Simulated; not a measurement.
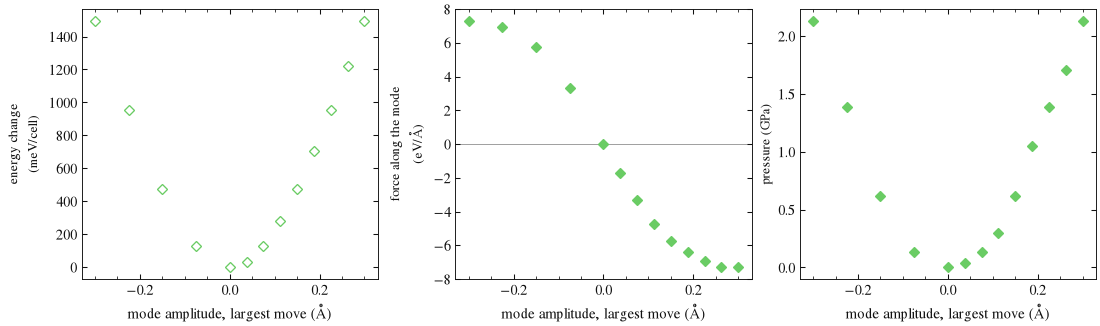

Plotted: energy change, force along the mode and pressure against mode amplitude for Ge, space group P6_3/mmc (No. 194).

The given structure:
```yaml
crystal:
  lattice:
    - [4.05816, 0.00000, 0.00000]
    - [-2.02908, 3.51447, 0.00000]
    - [0.00000, 0.00000, 6.69253]
  atoms:
    - { symbol: Ge, position: [0.66667, 0.33333, 0.06279] }
    - { symbol: Ge, position: [0.33333, 0.66667, 0.56279] }
    - { symbol: Ge, position: [0.66667, 0.33333, 0.43721] }
    - { symbol: Ge, position: [0.33333, 0.66667, 0.93721] }
```

Displacement pattern for amplitude 1 (x, y, z for each atom, in the order of the cell):
```json
{"atom": "Ge1", "x": "0.00", "y": "0.00", "z": "1.00"}
{"atom": "Ge2", "x": "0.00", "y": "0.00", "z": "-1.00"}
{"atom": "Ge3", "x": "0.00", "y": "0.00", "z": "1.00"}
{"atom": "Ge4", "x": "0.00", "y": "0.00", "z": "-1.00"}
```

Method: a normal mode of the cell frozen into a crystal at growing amplitude, by plane-wave density functional theory with PAW datasets, free energies less that of the undisturbed cell, pressure positive in compression; scalar-relativistic. Level: PBE, no spin polarisation.

```json
{"setting": "wave cutoff", "value": "420 eV"}
{"setting": "k mesh", "value": "12×12×8"}
{"setting": "occupations", "value": "Gaussian"}
{"setting": "smearing width", "value": "0.15 eV"}
{"setting": "k shift", "value": "(0, 0, 0) (mesh steps)"}
{"setting": "start", "value": "relaxed"}
```

The points at mode amplitude −0.225, −0.075, 0.15 and 0.3 follow from computed ones by symmetry.

### Is the given structure stable along this path?

Yes: the energy rises on both sides of the starting structure, which is therefore a minimum along this path.

### How does the force along the mode vary with mode amplitude?

It falls from 7.3 eV/Å at mode amplitude −0.3000 Å to −7.3 eV/Å at 0.3000 Å, and changes sign near 0.000 Å.

### How does the pressure vary with mode amplitude?

It goes from 2.130 GPa at mode amplitude −0.3000 Å to 2.130 GPa at 0.3000 Å, not monotonically, with a low of 0.003 GPa at 0.0000 Å.

Cost: 9 of the runs behind this (PBE single point; inputs of 4 atoms) needed 23 to 30 s of wall time each (median 26 s), on 2 threads of Intel Xeon at 2.5 GHz (Skylake/Cascade Lake). Launch command: `dft run input.yaml --threads 2 --pin off --max-ram 5120MiB --backend cpu --events-out ev --progress --plain --runs-dir out`. The hosts were shared, and the program was a development build.
